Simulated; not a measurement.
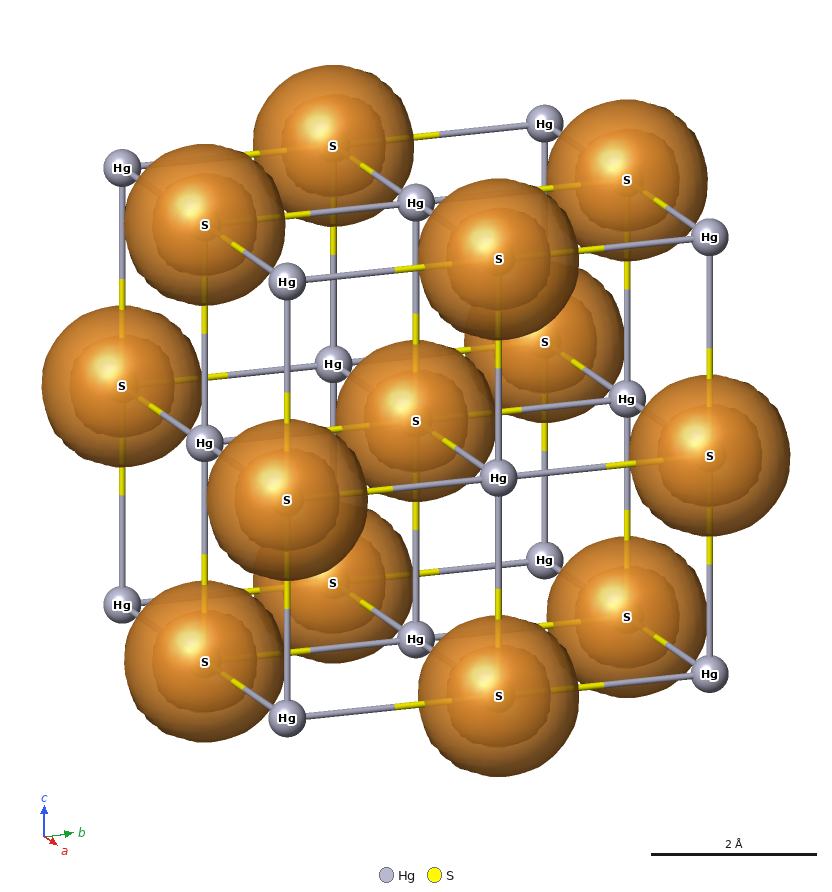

Figure. HgS. Isosurface of the electron localisation function at 0.8 (orange), seen slightly off an axis. Core shells and regions of very low density are left out. Sticks mark near contacts.

Space group Fm-3m; a cell that goes back to a database of computed crystals (as listed there, or changed since), not necessarily the ambient phase.

Method: Kohn-Sham DFT of a periodic cell, BLYP with D3(BJ), built-in PAW.

In a PAW calculation such maps are meaningful between the atoms, not at the nuclei.

Input file:

```
crystal:
  lattice:
    - [0.0, 2.7530473358, 2.7530473358]
    - [2.7530473358, 0.0, 2.7530473358]
    - [2.7530473358, 2.7530473358, 0.0]
  atoms:
    - { symbol: Hg, position: [0.0, 0.0, 0.0] }
    - { symbol: S, position: [0.5, 0.5, 0.5] }
hamiltonian:
  xc: blyp
  pseudopotentials: { kind: paw }
  dispersion: d3bj
kpoints:
  mp_grid: { grid: [8, 8, 8] }
scf:
  occupations: { method: fermi_dirac, width: 0.05 }
output:
  forces: true
  stress: true
  eigenvalues: true
  write_density: true
  write_potential: true
  elf: true
  volumetric_format: npy
```

Run with:

```sh
dft run input.yaml --threads 2 --pin off --max-ram 5120MiB --backend cpu --events-out ev --progress --plain --runs-dir out
```

Below, planes, directions and counts refer to the conventional cell (a = 5.51 Å, b = 5.51 Å, c = 5.51 Å, α = 90.00°, β = 90.00°, γ = 90.00°).

Q: Where are the electrons localised?

A: The surface consists of four regions wrapped around S (the valence shell of each), counted in one cell of 8 atoms. Any copies at cell faces, edges or corners count once. Along the contacts the grid gives the following. Hg–S (2.75 Å): the ELF peaks at about 0.85 in the valence shell of S, 0.8 Å from its nucleus, and drops to about 0.20 between the two atoms.

Q: Does the calculation give a band gap?

A: It is gapless in this calculation (a metal or semimetal).

Timing: the BLYP+D3(BJ) single point behind this (2 atoms in its input) took 1.1 s (wall time) on 2 threads of Arm Neoverse V1, with a peak memory of 0.3 GiB. The host was shared, so the time is rough. The program was a development build.
